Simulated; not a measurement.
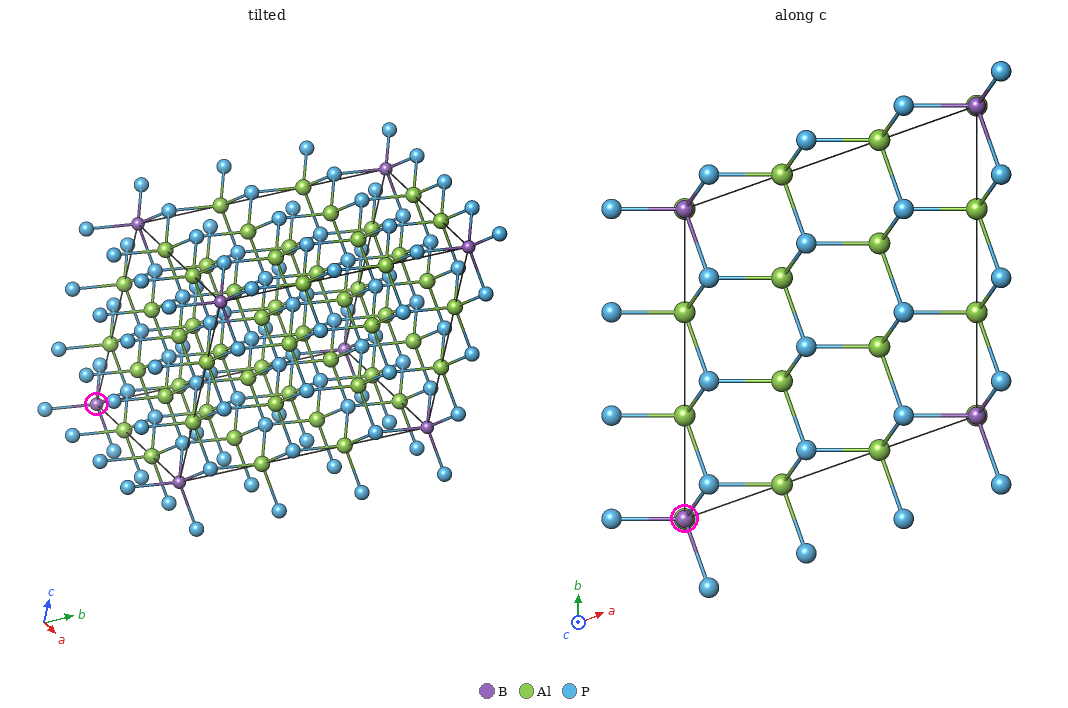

The structure above is drawn in ball-and-stick style and viewed slightly off an axis and along the c axis. The wireframe shows the simulation cell. Bonds that leave the box are completed with the atoms at their other ends.

The composition is Al$_{26}$BP$_{27}$.

**What does the coordination shell of Al look like?**

Four P in a tetrahedral arrangement.

**Which atom does the ring mark, and what are its neighbours?**

It is the only boron atom in the cell, bonded to four P in a tetrahedral arrangement.

**How do the bonded atoms link up through the crystal?**

The bonds build a three-dimensional framework.

**State the coordination numbers.**

Going by the bonds shown, the numbers of neighbours are P 4.

Its origin is a structure as deposited in the Crystallography Open Database, repeated into a supercell with a point defect put in. Earlier steps of the study may have refined or changed the cell and positions. It was run through an electronic-structure code as a DFT input.

At this level of theory the cell isn't at rest (force components up to 1.2 eV/Å), so its distances can differ from those at equilibrium, the more so the softer the solid.

The run behind this (54 atoms in its input) needed 66 s (wall time) on one thread of Arm Neoverse V2, with a peak memory of 1.6 GiB. Command: `dft run input.yaml --threads 1 --pin off --max-ram 3072MiB --backend cpu --events-out ev --progress --plain --runs-dir out`. The host was shared, and the program was a development build.
